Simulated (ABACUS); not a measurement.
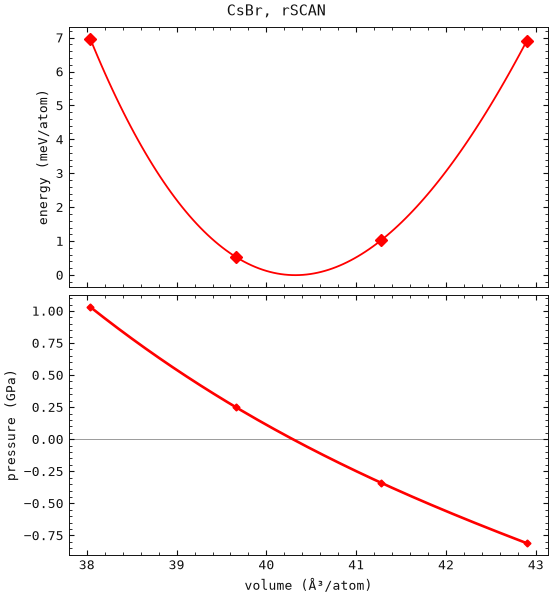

Energy and pressure against volume for CsBr, space group Pm-3m (No. 221).

A third-order Birch–Murnaghan fit gives V0 = 40.32 Å³/atom, B0 = 15.3 GPa and B′ = 5.3. The energy is 6.95 meV/atom at volume 38.04 Å³/atom and 6.89 meV/atom at 42.90 Å³/atom; the lowest computed point is at volume 39.66 Å³/atom (0.54 meV/atom). The pressure falls from 1.03 GPa at volume 38.04 Å³/atom to −0.81 GPa at 42.90 Å³/atom, and changes sign near 40.3 Å³/atom.

How it was computed, with ABACUS 3.10.1: DFT in plane waves or numerical atomic orbitals with pseudopotentials, no spin polarisation; energies at scaled volumes of the given cell, shape and fractions fixed, counted from the fit's minimum, third-order Birch-Murnaghan fit. Level: rSCAN.

```csv
setting,value
k mesh,4×4×4
occupations,Fermi–Dirac
smearing width,0.05 eV
potentials,SG15 ONCV 1.2 PBE
wave cutoff,938.8 eV
density cutoff,3755 eV
program settings,basis pw
```

Cell as given: a = 4.326 Å, b = 4.326 Å, c = 4.326 Å, α = 90.00°, β = 90.00°, γ = 90.00°; 2 atoms.

Cost: 5 timed runs behind this (rSCAN equation of state; inputs of 2 atoms) took 17 to 86 s of wall time each (median 24 s), on 4 MPI ranks of AMD EPYC 7R43 (Zen 3). Launch command: `OMP_NUM_THREADS=1 mpirun -np 4 abacus > log`. The hosts were shared, so the times are rough.
